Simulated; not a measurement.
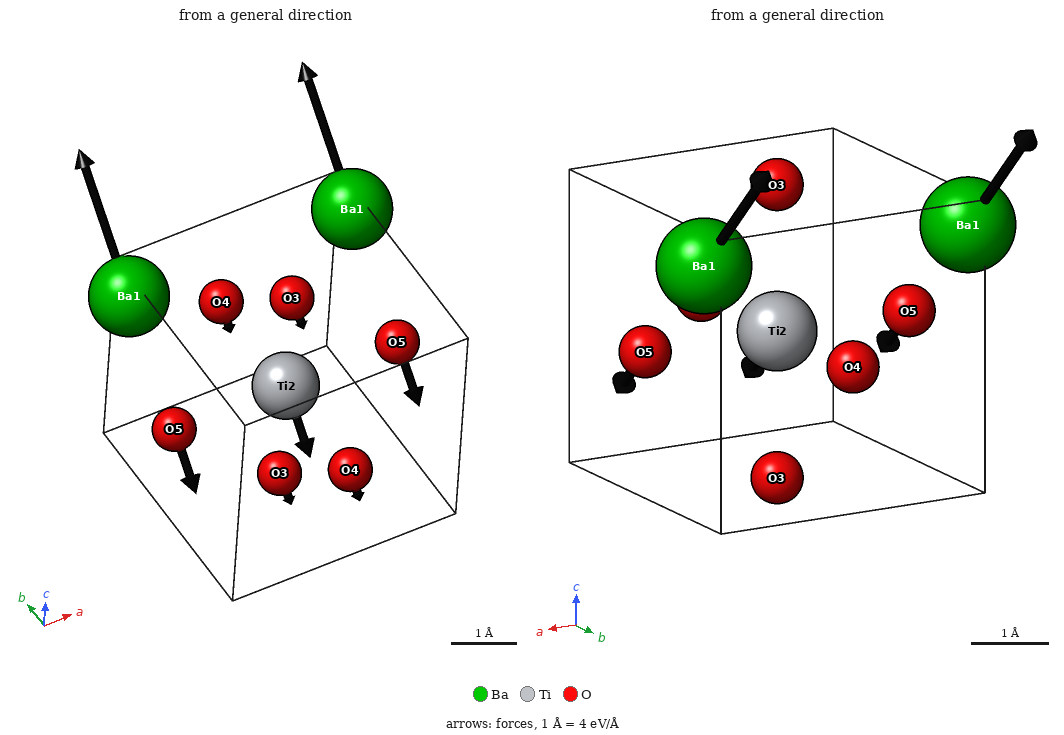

The structure above is drawn in spheres-only style and viewed from two general directions. The parallelepiped is the simulation cell. The arrows are the computed forces on the atoms.

System: BaTiO$_{3}$. Method: DFT r2SCAN, scalar-relativistic, plane waves, PAW; a cutoff energy of 500 eV, k-mesh 8×8×8, Gaussian smearing of 0.05 eV, no spin polarisation.

Is the structure at a minimum of the energy?

Answer. No. The atoms still feel forces of up to about 7.3 eV/Å, far above a usual threshold of 0.01 to 0.03 eV/Å.

Which atom has the biggest force on it?

Answer. Ba1, about 7.3 eV/Å.

Origin of the cell: a structure as deposited in the Crystallography Open Database. The cell was then strained or its atoms displaced on purpose. A calculation with the program used it as input.

Cost: the r2SCAN single point behind this (5 atoms in its input) took 27 s (wall time) on 2 threads of Arm Neoverse V2, with a peak memory of 0.61 GiB. The host was shared, so the time is rough. The program was a development build.
